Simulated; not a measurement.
System: MnPt3 (interface cell).

```
CELL_PARAMETERS angstrom
3.92668 0.00000 0.00000
0.00000 3.92668 0.00000
0.00000 0.00000 15.73440
ATOMIC_POSITIONS crystal
Mn 0.00000 0.00000 0.99846
Pt 0.00000 0.50000 0.12500
Pt 0.50000 0.00000 0.12500
Pt 0.50000 0.50000 0.00178
Mn 0.00000 0.00000 0.25154
Pt 0.00000 0.50000 0.37500
Pt 0.50000 0.00000 0.37500
Pt 0.50000 0.50000 0.24822
Pt 0.00000 0.00000 0.50178
Pt 0.00000 0.50000 0.62500
Pt 0.50000 0.00000 0.62500
Mn 0.50000 0.50000 0.49846
Pt 0.00000 0.00000 0.74822
Pt 0.00000 0.50000 0.87500
Pt 0.50000 0.00000 0.87500
Mn 0.50000 0.50000 0.75154
```

Spin-polarised.

The calculation used an electronic-structure code, DFT PBE, scalar-relativistic, plane waves, PAW.

What will maps of the valence pseudo-density, electron localisation function and spin density show?

Answer. Mn–Pt (2.78 Å): ρ at the midpoint is about 0.29 e/Å³; the ELF is about 0.30 at the midpoint (no localised pair shows between them).
The spin density sits on Mn: +3.8 μB (×4) in one cell of 16 atoms, with smaller moments on other sites: Pt (up to +0.15 μB): parallel moments (a ferromagnetic arrangement) in this solution. The cell of the calculation (16 atoms) carries 16.9 μB of net spin moment.

Metal or insulator at this level of theory?

Answer. It has no gap at the Fermi level in this calculation.

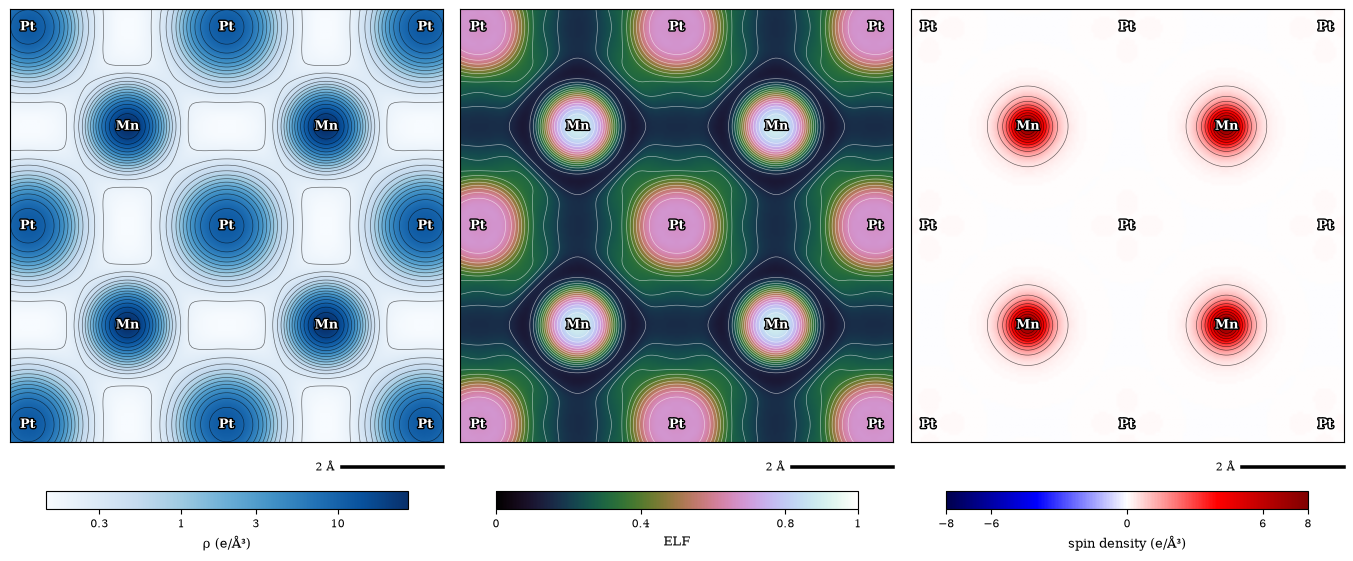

Computed valence pseudo-density, electron localisation function and spin density on the (001) plane of the calculation cell, in this order. 

Core electrons are frozen (PAW), and the valence fields are smoothed inside the atomic spheres.

The PBE single point behind this (16 atoms in its input) took 9.3 min on 4 threads of Arm Neoverse V1, with a peak memory of 7.9 GiB. The command was `dft run input.yaml --threads 4 --pin off --max-ram 11264MiB --backend cpu --events-out ev --progress --plain --runs-dir out`. The host was shared with other jobs. The program was a development build.
